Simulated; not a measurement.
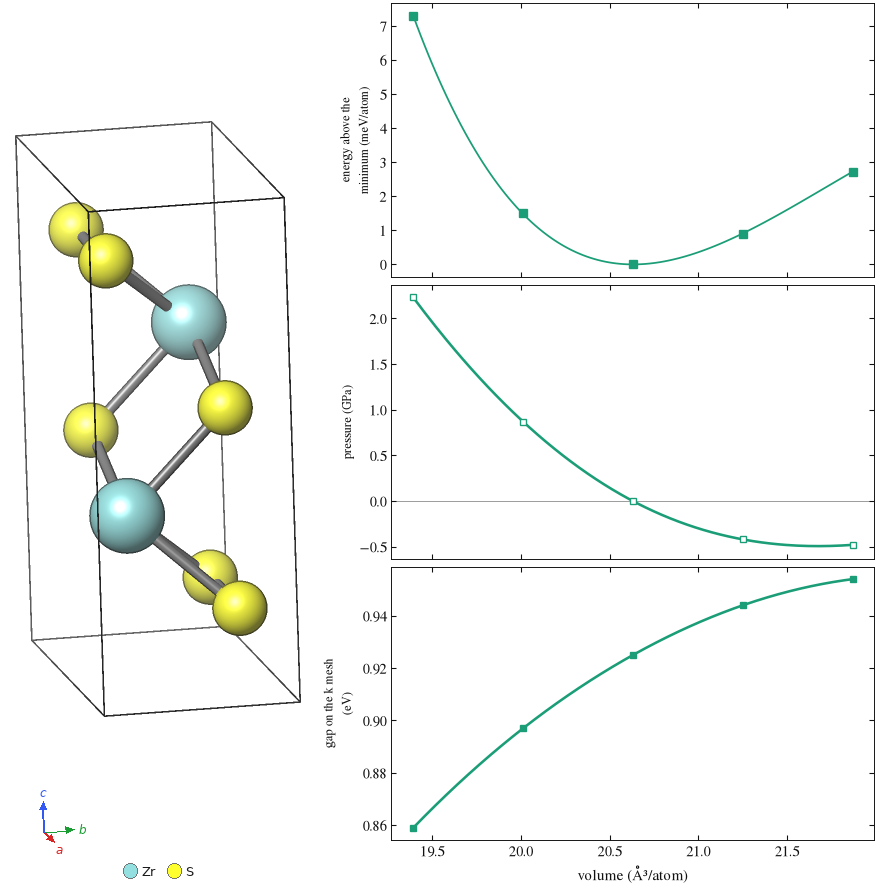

The plot gives the computed energy above the minimum, pressure and gap on the k mesh against volume for ZrS₃, space group P2_1/m (No. 11). The conventional cell is drawn beside the plot.

Cell as given: a = 5.080 Å, b = 3.602 Å, c = 9.090 Å, α = 90.00°, β = 97.10°, γ = 90.00°; 8 atoms.

How it was computed, with an electronic-structure code: third-order Birch-Murnaghan fit to density functional energies at scaled volumes of the given relaxed cell, shape and atoms relaxed at each volume (as far as symmetry leaves them free); energies count from the fitted minimum; plane waves with PAW datasets, Γ-centred k mesh. Level: PBEsol, no spin polarisation.

- wave cutoff: 420 eV
- k mesh: 6×8×4
- occupations: Gaussian
- smearing width: 0.02 eV

Give the fitted equation-of-state parameters.

A third-order Birch–Murnaghan fit gives V0 = 20.63 Å³/atom, B0 = 20.3 GPa.

Read off the course of the pressure.

It falls from 2.23 GPa at volume 19.393 Å³/atom to −0.48 GPa at 21.869 Å³/atom, and changes sign near 20.63 Å³/atom.

Does the gap close anywhere in the range?

It stays open and runs from 0.859 eV at volume 19.393 Å³/atom to 0.954 eV at 21.869 Å³/atom.

Caveats: pressure derivative unusual.

Wall time of the runs with 8 atoms in the input, where recorded: PBEsol fixed-volume relaxation (4 runs), 76 to 80 s each on 2 threads of Arm Neoverse V2; PBEsol cell relaxation, 1.8 min on 2 threads of Arm Neoverse V1. Each time covers all that its run computed. The hosts were shared, so the times are rough. The program was a development build.
